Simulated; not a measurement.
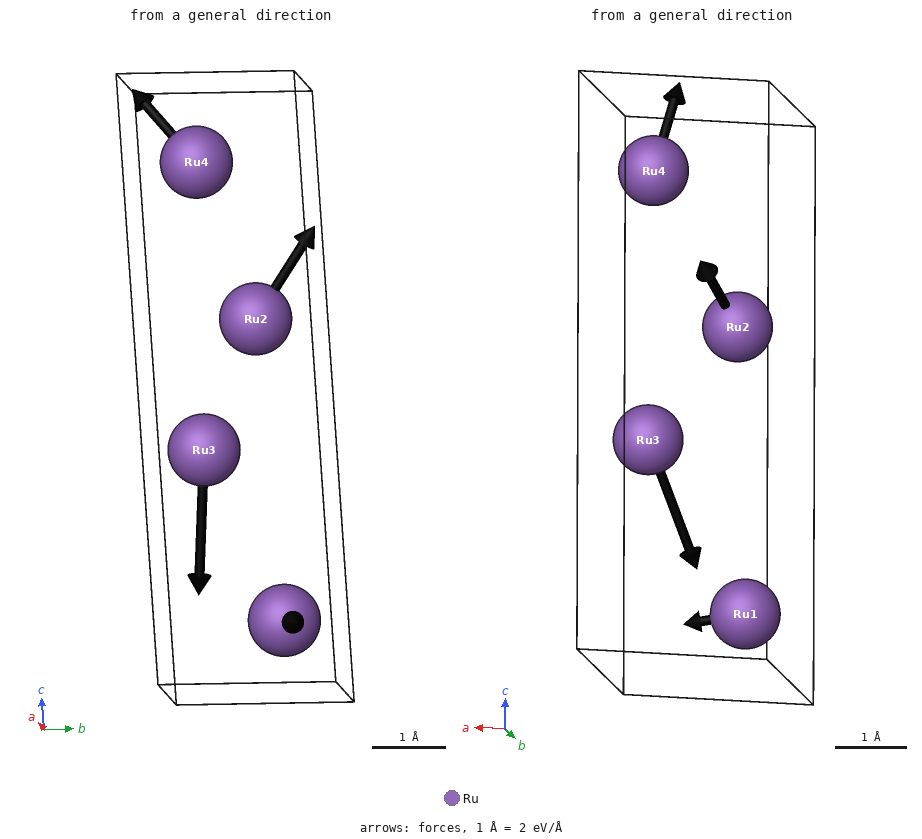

View from two general directions, drawn as a spheres-only model. The outline marks the simulation cell. The arrows are the computed forces on the atoms.

System: Ru. Computational set-up: DFT PBEsol, scalar-relativistic, plane waves, PAW, E_cut = 420 eV, a 12×12×4 mesh of k-points, Gaussian smearing of 0.15 eV, no spin polarisation.

**Is this an equilibrium geometry?**

No. The atoms still feel forces of up to about 3.2 eV/Å, far above a usual threshold of 0.01 to 0.03 eV/Å.

**Which atom feels the largest force?**

Ru3, about 3.2 eV/Å.

The initial geometry was a structure as deposited in the Crystallography Open Database. The cell was then strained or its atoms displaced on purpose. The program was used for an electronic-structure calculation on it.

The PBEsol single point behind this (4 atoms in its input) needed 29 s of wall time on 2 threads of Arm Neoverse V2, with a peak memory of 0.65 GiB. The host was shared, and the program was a development build.
